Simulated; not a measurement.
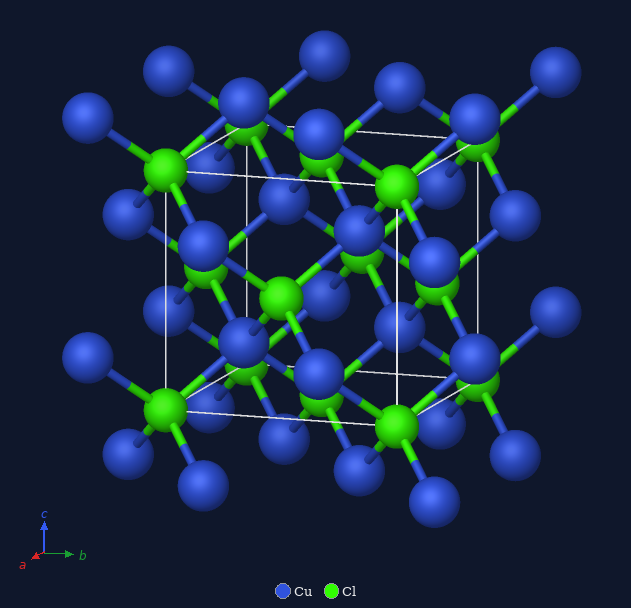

Ball-and-stick representation of a periodic structure, projected slightly off an axis. The conventional unit cell is outlined; an atom on or near a face, edge or corner is repeated at each equivalent position. Bonded atoms from the next cells complete the picture.

Connected in the drawing: Cl–Cu up to 2.92 Å (cut-off distances).

The composition is CuCl.

Give the prototype.

Answer. Zinc blende (sphalerite type).

What lies around Cl?

Answer. Each Cl has four Cu in a tetrahedral arrangement.

To which atoms is each Cu bonded?

Answer. Four Cl in a tetrahedral arrangement.

How do the bonded atoms link up through the crystal?

Answer. The bonds build a three-dimensional framework.

Provenance: a structure listed in the Materials Project. Earlier steps of the study, as a rule a relaxation of our own, may have changed the cell and positions, so they can lie some per cent off the listed ones. The program was used for an electronic-structure calculation on it.

Time and hardware: the PBE single point behind this (2 atoms in its input) took 1.6 s of wall time on 4 threads of Intel Xeon Platinum 8259CL (Skylake/Cascade Lake), with a peak memory of 0.42 GiB. The host was shared with other jobs. The program was a development build.
